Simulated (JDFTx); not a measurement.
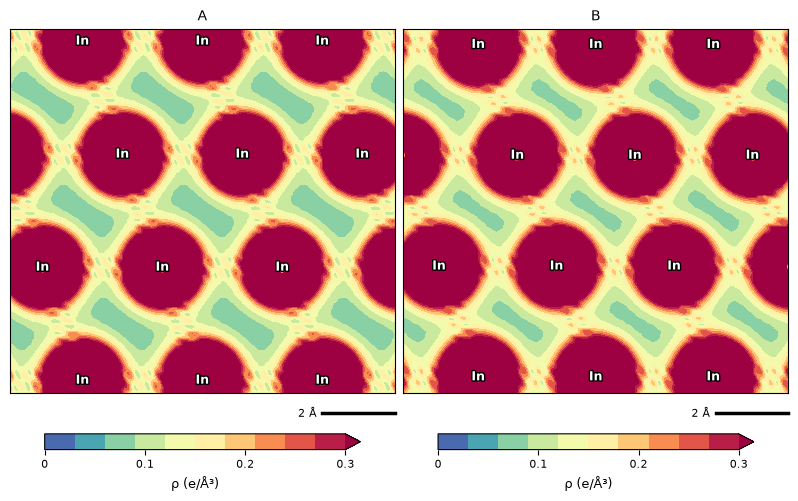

In. The valence electron density of two cells that differ in size, on the (010) plane of each (indices in the axes of the calculation cell), at one length scale and on one colour scale; one has 26.2 and the other 27.8 Å³ an atom.

The calculation used Kohn-Sham DFT of a periodic cell, PBE, PseudoDojo-SR-PBE-0.5-standard in JDFTx 1.7.0 (patched build).

The density is the valence pseudo-density of a pseudopotential calculation; it isn't the true density close to the nuclei.

Question: Which panel shows the smaller cell, and what does the compression change?

Answer: Panel B is the smaller cell, by 6 % in volume. From the larger cell to the smaller, In–In goes from 3.30 to 3.24 Å, and the density at its midpoint from 0.12 to 0.14 e/Å³; the pressure goes from 0.0 to 2.3 GPa.

Two timed runs behind this (PBE equation of state) took 64 s of wall time each, on one thread of Arm Neoverse N1. Launch command: `jdftx -c 1 -i In.in -o In.out`. The hosts were shared, so the times are rough.
